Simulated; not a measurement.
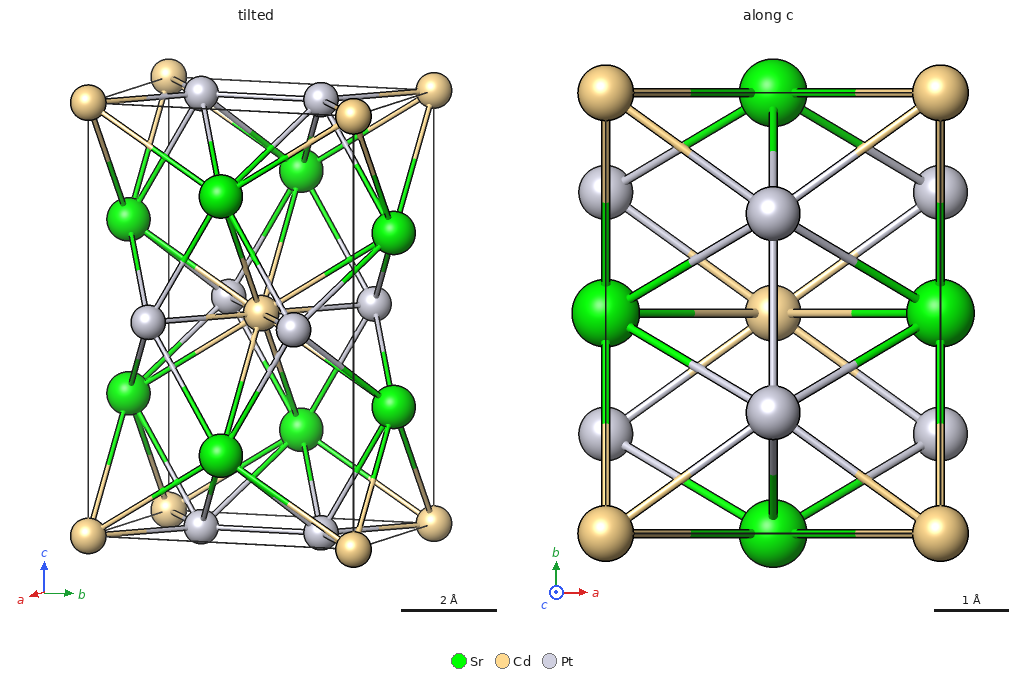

Shown here is a ball-and-stick view of the crystal, taken slightly off an axis and along the c axis. Thin lines show the conventional unit cell, with boundary atoms drawn in all their periodic places. Cell: a = 4.58 Å, b = 6.03 Å, c = 9.23 Å, α = 90.00°, β = 90.00°, γ = 90.00°.

The structure was taken from a measured structure from the Crystallography Open Database. Earlier steps of the study may have refined or changed the cell and positions. It went into a calculation with the program.

Q: What is this?

A: The material is Sr$_{2}$CdPt$_{2}$. Space group Immm (No. 71), lattice body-centred orthorhombic. With Z = 2, the cell contains 4 Sr, 2 Cd, 4 Pt. About every Sr there are six Pt and four Cd (about 3.2 Å to Pt, 3.6 Å to Cd). About every Cd there are eight Sr and four Pt (about 3.6 Å to Sr, 2.8 Å to Pt). About every Pt there are six Sr, two Cd and one Pt (about 3.2 Å to Sr, 2.8 Å to Cd, 2.7 Å to Pt). The bonds build a three-dimensional framework.

Method used: DFT r2SCAN, scalar-relativistic, plane waves, PAW. It ran with a basis cut at 500 eV, k-points about 0.17 Å⁻¹ apart, Gaussian smearing of 0.1 eV, no spin polarisation.

Q: What is the electronic character?

A: A metal: bands cross the Fermi level.

Q: List the Bader charges.

A: Sr +1.35 e; Cd -0.05 e; Pt -1.32 e.

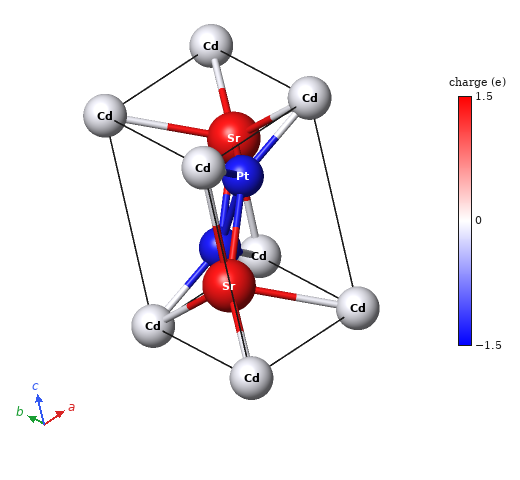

The atoms coloured by those charges. The run's cell of 5 atoms is drawn in a reduced setting, so axes and origin can differ from the first picture.

Q: Is this an equilibrium geometry for the method given?

A: No. The largest force is 0.02 eV/Å. The pressure is -1.6 GPa, so the cell would contract.

Cost: the r2SCAN single point behind this (5 atoms in its input) took 6.4 min of wall time on one thread (processor not recorded). The program was a development build.
